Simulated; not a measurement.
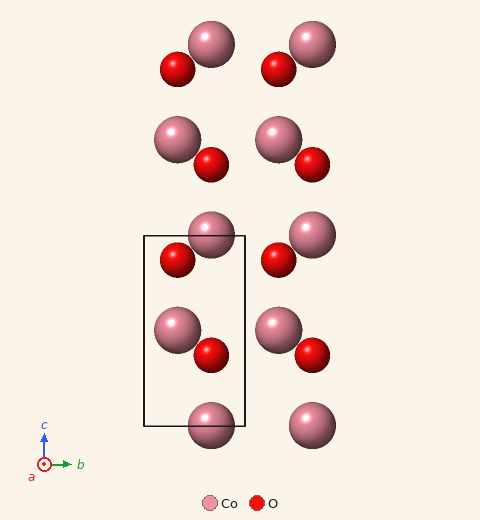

Projection along an edge of the hexagonal mesh, stacking direction c upwards. Every atom sits on one of the three columns of the mesh; call them A, B, C in the order in which they first turn up. The sequence starts with the first layer at or above the cell's origin.

System CoO; source of the atomic positions: the end point of a relaxation with DFT r2SCAN, scalar-relativistic, plane waves, PAW.

Question: Read off the stacking sequence over one period.

Answer: Co(A) – O(A) – Co(B) – O(B) (four layers in 5.23 Å).

Question: How are the O layers alone stacked?

Answer: O layers alone: AB, the hexagonal close-packed type.

Question: Which positions between or in the O layers do the other atoms fill?

Answer: Co: two tetrahedral sites in each hexagonal cell.

Question: What short polytype symbol fits?

Answer: Polytype symbol 2H, the symbol of a tetrahedral polytype (number of double layers in the repeat and lattice).

Heights of the layers:

| layer | atoms (column) | height (Å) | to next (Å) |
| --- | --- | --- | --- |
| 1 | Co(A) | 0.02 | 1.93 |
| 2 | O(A) | 1.94 | 0.69 |
| 3 | Co(B) | 2.63 | 1.93 |
| 4 | O(B) | 4.56 | 0.69 |

Time and hardware: a run of the r2SCAN cell relaxation behind this (4 atoms in its input) took 4.8 min of wall time on one thread of Arm Neoverse V2. Launch command: `dft run input.yaml --threads 1 --pin off --max-ram 2560MiB --backend cpu --events-out ev --progress --plain --runs-dir out`. The host was shared with other jobs. The program was a development build.
